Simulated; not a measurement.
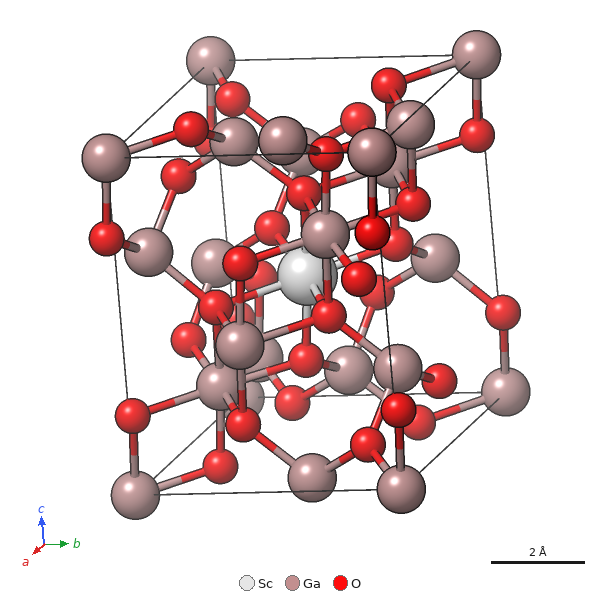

View slightly off an axis, drawn as a ball-and-stick model. The edges of the supercell are marked. The host is Ga₂O₃, in a cell of 40 sites, and the cell is neutral.

**Where does the cell differ from the host, and how?**

Scandium on a gallium site (a substitutional impurity). It is bonded to six O in a distorted octahedral arrangement at about 2.0 to 2.2 Å.

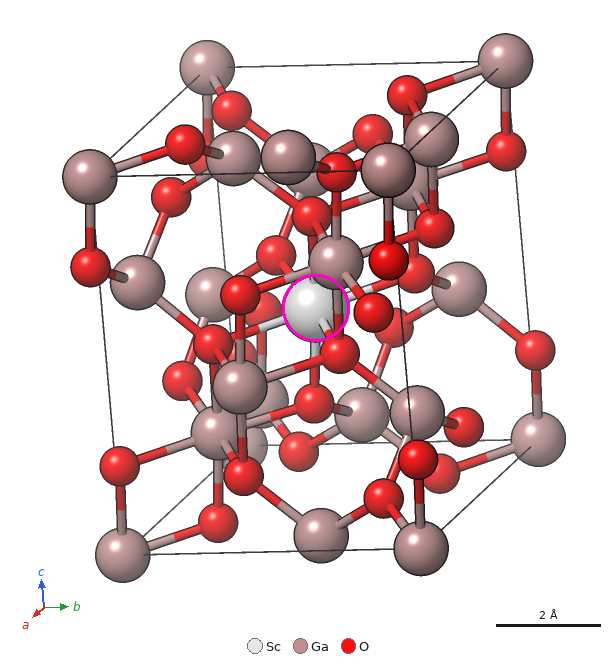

The same cell with a ring at the defect's site.

The atoms were relaxed in the host's cell with the program, DFT PBE, scalar-relativistic, plane waves, PAW.

Timing: the PBE relaxation behind this (40 atoms in its input) took 50 s of wall time on 8 threads of Arm Neoverse V1, with a peak memory of 2.1 GiB. The machine was shared, and the program was a development build.
